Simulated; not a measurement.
System: SnO₂, space group R-3m (No. 166).

The given structure:
```yaml
crystal:
  lattice:
    - [1.61709, 0.93363, 4.80059]
    - [-1.61709, 0.93363, 4.80059]
    - [0.00000, -1.86726, 4.80059]
  atoms:
    - { symbol: Sn, position: [0.50000, 0.50000, 0.50000] }
    - { symbol: O, position: [0.23717, 0.23717, 0.23717] }
    - { symbol: O, position: [0.76283, 0.76283, 0.76283] }
```

Method: all atoms of one element of a crystal moved along a line, all else fixed, by plane-wave density functional theory with PAW datasets, free energies less that of the undisturbed cell; scalar-relativistic. Level: LDA, no spin polarisation.

- wave cutoff: 420 eV
- k mesh: 12×12×12
- occupations: Gaussian
- smearing width: 0.05 eV
- k shift: (0, 0, 0) (mesh steps)
- start: as given
- moved element: Sn
- direction: (1, 0, 0) (Cartesian unit vector)

The points at displacement −0.15, −0.05, 0.1 and 0.2 follow from computed ones by symmetry.

What does the calculation give for the energy change and force along the direction (sum over moved atoms) against displacement? The displacement takes the values −0.200, −0.150, −0.100, −0.050, 0.000, 0.025, 0.050, 0.075, 0.100, 0.125, 0.150, 0.175, 0.200 Å.

The energy rises on both sides of the starting structure, which is therefore the lowest of these points. The energy change is 0.2480 eV/cell at displacement −0.200 Å and 0.2480 eV/cell at 0.200 Å; the lowest computed point is at displacement 0.000 Å (0.0000 eV/cell), in a single well. The force along the direction (sum over moved atoms) falls from 2.61 eV/Å at displacement −0.200 Å to −2.61 eV/Å at 0.200 Å, and changes sign near 0.000 Å. The harmonic force constant k (E = k x²/2 near the start) is 11.8 eV/Å².

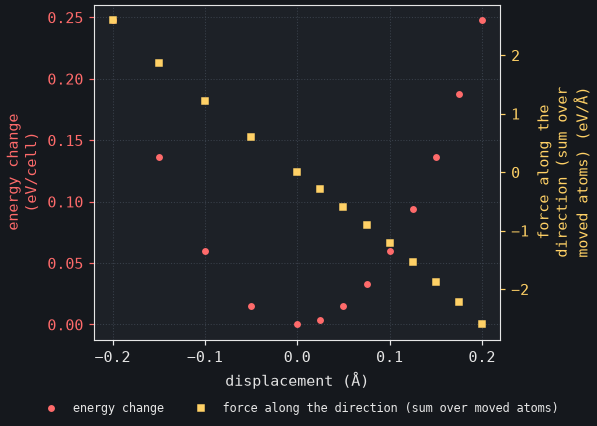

Caveats: reference crystal is not relaxed.

Time and hardware: 9 of the runs behind this (LDA single point; inputs of 3 atoms) took 22 to 55 s of wall time each (median 37 s), on one thread of AMD EPYC (Zen 3) or Intel Xeon at 2.5 GHz (Skylake/Cascade Lake). Launch command: `dft run input.yaml --threads 1 --pin off --max-ram 2560MiB --backend cpu --events-out ev --progress --plain --runs-dir out`. The hosts were shared, and the program was a development build.
